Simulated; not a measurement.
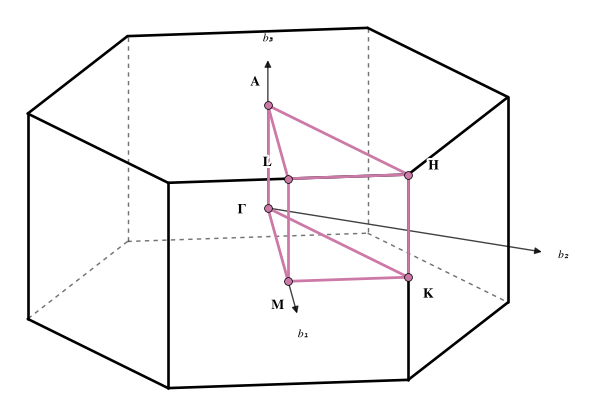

For GaSb, the end point of a relaxation with the program, DFT PBEsol, scalar-relativistic, plane waves, PAW: the figure shows the first Brillouin zone with its special points and a band path. Geometry calculated from the standardised cell; symmetry tolerance 0.002 Å.

Labels and path follow the convention of Hinuma et al. (2017), as computed by seekpath; the arrows show the directions of the reciprocal primitive vectors b₁, b₂, b₃.

Which Bravais lattice has this zone?

Answer. A primitive hexagonal lattice (hP; extended symbol hP2). The zone is a hexagonal prism in its combinatorial type: 8 faces (6 with 4 edges, 2 with 6 edges), 18 edges, 12 vertices.

Write the standard path through the labelled points.

Answer. Γ–M–K–Γ–A–L–H–A | L–M | H–K

Run time: a run of the PBEsol cell relaxation behind this (4 atoms in its input) took 38 s of wall time on 4 threads of Arm Neoverse V1, with a peak memory of 0.58 GiB. The host was shared, so the time is rough. The program was a development build.
